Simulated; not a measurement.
**Run report: Al₃Cu₂, phonon calculation**

- system: Al₃Cu₂ (5 atoms in the cell)
- method: DFT LDA, scalar-relativistic, plane waves, PAW, no spin polarisation

The structure derives from a Materials Project entry. It belongs to a series of runs on one base structure; here: phonons at volume × 1.02. Figures and captions count atoms from 1; the log counts them from 0 in places.

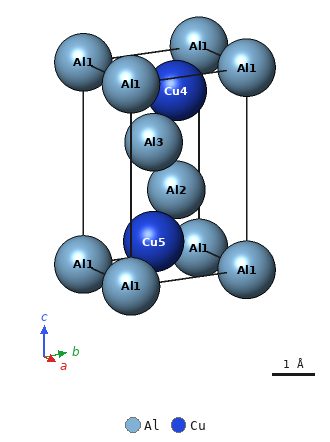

**Figure 1.** The structure (spheres-only view of the cell of the calculation, seen slightly off an axis; atoms are numbered from 1 in the order of the input). An atom can appear more than once, as a periodic image.

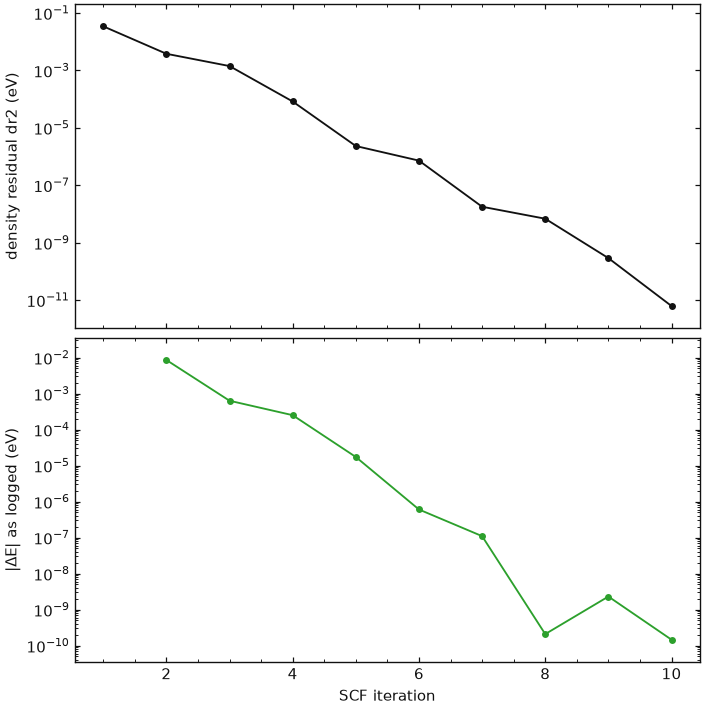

**Figure 2.** Convergence of the self-consistent field: density residual dr2 and size of the energy change against the SCF iteration. The residual falls at every step.

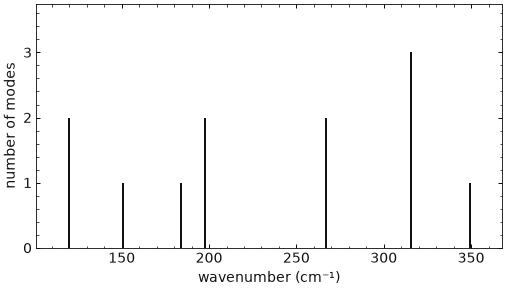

**Figure 3.** Optical phonons at the zone centre (no LO–TO term); neighbouring modes closer than 3 cm⁻¹ are counted in one stick. 12 modes from 120 to 349 cm⁻¹, none imaginary.

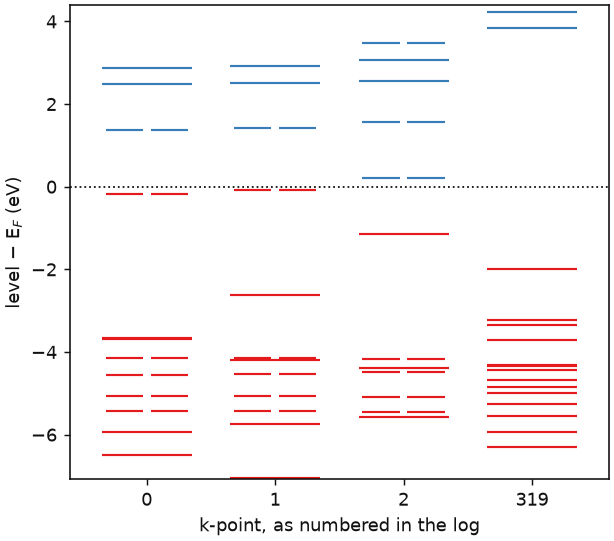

**Figure 4.** Kohn–Sham levels near the Fermi level (dotted) at the few k-points that the log prints; levels within 0.02 eV of each other stand side by side. The system is metallic on the full mesh.

The input that produced these results follows, with the program's output.

**Input file**
```yaml
crystal:
  lattice:
    - [4.0850817687, 0.0, 0.0]
    - [-2.0425408843, 3.5377845882, 0.0]
    - [0.0, 0.0, 4.9676268839]
  atoms:
    - { symbol: Al, position: [0.0, 0.0, 0.0] }
    - { symbol: Al, position: [0.3333333333, 0.6666666667, 0.3507168108] }
    - { symbol: Al, position: [0.6666666667, 0.3333333333, 0.6492831892] }
    - { symbol: Cu, position: [0.3333333333, 0.6666666667, 0.8416986663] }
    - { symbol: Cu, position: [0.6666666667, 0.3333333333, 0.1583013337] }
basis:
  ecutwfc: 420
kpoints:
  mp_grid: { grid: [12, 12, 8] }
hamiltonian:
  xc: lda
scf:
  occupations: { method: fermi_dirac, width: 0.15 }
output:
  eigenvalues: true
phonons:
  method: dfpt
  eigenvectors: true
```

Launch command:
```bash
dft run input.yaml --threads 2 --pin off --max-ram 6144MiB --backend cpu --events-out ev --progress --plain --runs-dir out
```

**Output**
```
band count auto-derived: 30 (N_el = 47.0; filled up to band 24; 29 by the electrons, moments and atoms)
Engine: dft, x86_64-unknown-linux-gnu
Pseudopotentials: kind: paw
Pseudopotential: Al, paw, valence charge 3, recommended cutoff 420 eV (normal), Al.paw
Pseudopotential: Cu, paw, valence charge 19, recommended cutoff 420 eV (normal), Cu.paw
Functional definition: SPW92
  exchange = slater_x
  correlation = pw_c
Crystal: 5 atoms, lattice volume = 71.793 Å³
Basis set: ecut = 420 eV, 1385 PW (Γ), exchange–correlation on 60×60×72 points (8 copies of the dense FFT grid, shifted against one another)
Bands: 30, of which v1, the nominal top of the filled ones, is band 24 counted from 1 (23 counted from 0)
Symmetry: 12 space group operations
k-points: 320 of 1152 (irreducible under 2 space group operations, time reversal used)
Non-local potential: Al, projectors of the file, l = 0: 2, l = 1: 2, l = 2: 1
Non-local potential: Cu, projectors of the file, l = 0: 3, l = 1: 2, l = 2: 3, l = 3: 1
PAW form: soft (Blöchl's): semilocal exchange-correlation on the pseudo side does not see the compensation charge
PAW frozen core: Al, regenerated for the run's functional, and the local potential with it (the file was generated under x = pbe(κ = 0.804, μ = 0.2195149727645171), c = pbe(β = 0.06672455060314922))
PAW frozen core: Cu, regenerated for the run's functional, and the local potential with it (the file was generated under x = pbe(κ = 0.804, μ = 0.2195149727645171), c = pbe(β = 0.06672455060314922))
PAW one-centre angular grid: Al, 110 points (default); XC on 64 Gauss nodes
PAW one-centre angular grid: Cu, 590 points (default); XC on 64 Gauss nodes
Initial density: superposition of atomic densities (neutral atoms: chi_scale 0, normalization atom), corrected by the library's trained network
Initial wavefunctions: pseudopotential atomic-orbital guess
Functional: x = slater, c = lda
SCF iter   1: F=—  HF=-14651.073773 eV  |F-HF|=—  |Δ(HF+E_count)|=         —  Δρ=1.06e-2  dr2=3.44e-2  ethr=1.77e-3  ⟨swp⟩=6.5  Hψ=43485  notcnv=0
preconditioner: auto → Kerker (q_TF=auto, 2.542 Å⁻¹)  [metal: Δε(μ)=0.014 eV  Ē_g=8.125 eV  σ=0.150 eV  W_gap=0.02  n_scr=22 (ndim 8)  ℏωp=24.4 eV  f_vac=0.001  D(μ)=1.28/eV (n_scr^D=8)]
SCF iter   2: F=—  HF=-14651.065177 eV  |F-HF|=—  |Δ(HF+E_count)|=   8.60e-3  Δρ=2.49e-3  dr2=3.80e-3  ethr=7.32e-5  ⟨swp⟩=2.3  Hψ=18707  notcnv=0
SCF iter   3: F=—  HF=-14651.064542 eV  |F-HF|=—  |Δ(HF+E_count)|=   6.35e-4  Δρ=1.84e-3  dr2=1.42e-3  ethr=8.08e-6  ⟨swp⟩=2.6  Hψ=13249  notcnv=0
SCF iter   4: F=—  HF=-14651.064290 eV  |F-HF|=—  |Δ(HF+E_count)|=   2.52e-4  Δρ=3.72e-4  dr2=8.29e-5  ethr=3.03e-6  ⟨swp⟩=1.0  Hψ=9599  notcnv=0
SCF iter   5: F=—  HF=-14651.064273 eV  |F-HF|=—  |Δ(HF+E_count)|=   1.74e-5  Δρ=4.83e-5  dr2=2.33e-6  ethr=1.76e-7  ⟨swp⟩=1.0  Hψ=9599  notcnv=0
SCF iter   6: F=—  HF=-14651.064274 eV  |F-HF|=—  |Δ(HF+E_count)|=   6.05e-7  Δρ=2.60e-5  dr2=7.23e-7  ethr=4.96e-9  ⟨swp⟩=2.4  Hψ=13225  notcnv=0
SCF iter   7: F=—  HF=-14651.064274 eV  |F-HF|=—  |Δ(HF+E_count)|=   1.10e-7  Δρ=4.36e-6  dr2=1.79e-8  ethr=1.54e-9  ⟨swp⟩=2.5  Hψ=13453  notcnv=0
SCF iter   8: F=—  HF=-14651.064274 eV  |F-HF|=—  |Δ(HF+E_count)|=  2.09e-10  Δρ=2.54e-6  dr2=6.85e-9  ethr=3.81e-11  ⟨swp⟩=2.5  Hψ=17607  notcnv=0
SCF iter   9: F=—  HF=-14651.064274 eV  |F-HF|=—  |Δ(HF+E_count)|=   2.31e-9  Δρ=4.75e-7  dr2=2.91e-10  ethr=1.46e-11  ⟨swp⟩=2.2  Hψ=14324  notcnv=0
SCF iter  10: F=-14651.064274 eV  HF=-14651.064274 eV  |F-HF|=5.46e-12  |Δ(HF+E_count)|=  1.46e-10  Δρ=9.53e-8  dr2=6.24e-12  ethr=1.00e-12  ⟨swp⟩=4.1  Hψ=46414  notcnv=0
SCF 1 converged in 10 iterations: F = -14651.064274 eV  dr2 = 6.24e-12
  greatest PAW one-centre occupation: 1.000 electrons in one spin orbital (limit 2), on the Cu atom at site 4 (counted from 0), in its partial waves of l = 0
DFPT response loops at Γ: preconditioner auto → Kerker (q_TF=auto, 2.542 Å⁻¹) (partly filled bands, converged f_vac=0.000); β = 1.00, the filter's whole step (`scf.mixing.beta` (0.50) is not read by the response loops under this deck's `scf.mixing.preconditioner`; to damp them name `kerker` or `kerker_dos`, under which they read `scf.mixing.beta`, and type it under 1.00, their step now; both keys bind the ground state too); Broyden in place of MSR1
SCF converged after 10 iterations
Free energy (F): -14651.064274 eV
Harris-Foulkes:  -14651.064274 eV  (|F-HF|=5.46e-12)
Internal energy: -14650.968607 eV  (E = F + TS)
E sigma→0 (E₀):  -14651.016440 eV
Entropy (-TS):   -0.095667 eV (-19.133 meV/atom)
Fermi energy:    11.209271 eV
--- Per-component energies (eV) ---
  E_band       = -931.752872
  E_kinetic    = 673.699143
  E_local      = -11614.311680  (includes V_loc(G=0)·N_el)
  E_nonlocal   = 810.325741
  E_hartree    = 5211.427940
  E_xc         = -299.882809
  E_vxc        = -323.864861  (∫ρ·V_xc dr)
  E_paw        = -4507.795492  (= ΣΔE_a)
  E_vpaw       = -900.457247  (= ΣTr[D̂ρ^β])
  E_aug_tail   = 0.000395  (compensation charges beyond the density's cutoff)
  E_ewald      = -4925.498316
  E_core_change = 1.066470  (= ΣΔE_core)
  E_smearing   = -0.095667  (= −TS)
  E_closure    = -0.000000  (closes the sum)
  Σ components = -14651.064274   (vs F -14651.064274, Δ=0.00e0)
--- Band table (eV; the first three rows and the last of 320) ---
  k-point 0: bands = ["-102.3052", "-102.3037", "-60.1162", "-60.1099", "-60.1060", "-60.1060", "-60.0987", "-60.0987", "-0.1141", "4.7230", "5.2711", "5.7891", "5.7891", "6.1522", "6.1522", "6.6590", "6.6590", "7.0556", "7.0556", "7.5318", "7.5591", "11.0263", "11.0263", "12.5924", "12.5924", "13.6888", "14.0746", "16.5421", "16.5545", "16.5545"]
  k-point 1: bands = ["-102.3052", "-102.3037", "-60.1162", "-60.1100", "-60.1060", "-60.1060", "-60.0987", "-60.0987", "-0.0249", "4.1712", "5.4716", "5.7759", "5.7759", "6.1442", "6.1442", "6.6804", "6.6804", "7.0210", "7.0553", "7.0553", "8.5990", "11.1278", "11.1278", "12.6419", "12.6419", "13.7102", "14.1273", "15.7367", "15.7367", "16.3319"]
  k-point 2: bands = ["-102.3052", "-102.3037", "-60.1162", "-60.1100", "-60.1060", "-60.1060", "-60.0987", "-60.0987", "0.2359", "3.2680", "5.6290", "5.7466", "5.7466", "6.1234", "6.1234", "6.7367", "6.7367", "6.8288", "7.0488", "7.0488", "10.0579", "11.4258", "11.4258", "12.7718", "12.7718", "13.7729", "14.2730", "14.6978", "14.6978", "15.6532"]
  k-point 319: bands = ["-102.3047", "-102.3042", "-60.1153", "-60.1138", "-60.1069", "-60.1021", "-60.0998", "-60.0979", "3.0560", "3.8575", "4.9038", "5.2753", "5.6563", "5.9560", "6.2115", "6.3623", "6.5212", "6.7748", "6.8681", "6.8947", "7.5080", "7.8601", "7.9833", "9.2103", "15.0395", "15.4283", "15.8195", "15.9094", "16.5257", "17.0035"]
--- Phonons (Γ-DFPT): 6 representative perturbations + reference, on 320 of 1152 k-points (Σ response iterations 23) ---
  k mesh reduced under 2 symmetry operations, with k and −k counted as one. Each operation leaves every solved perturbation unchanged. A smaller set is not used because it would not reduce the number of displacements times k-points to solve
  ASR residual: 3.587e-4 → 0.000e0 eV/Å²; symmetrization residual: 6.879e-6 eV/Å²
  ASR residual per site (eV/Å²): 3.21e-5 2.19e-5 2.19e-5 3.59e-4 3.59e-4
  Γ frequencies (cm⁻¹): 0.00 0.00 0.00 119.54 119.54 150.70 183.80 197.49 197.49 266.77 266.77 314.67 314.67 316.61 349.17
  non-analytic LO–TO correction: not included (Born effective charges unavailable; polar crystals: no LO–TO splitting at Γ)
```

**Summary**

```csv
quantity,value
outcome,converged
space group (tolerance 0.01 Å),P-3m1 (164)
electrons treated,47
free energy,−14651.0643 eV
Fermi energy,11.209 eV
gap on the k-point mesh,none (metallic)
hardware,"2 threads of AMD EPYC (Zen 5), 32 GiB of memory available, shared host"
wall time,75 s (CPU time 2.4 min)
peak memory,2.3 GiB
```

**Remarks**

Results are sensitive to the k-point mesh.
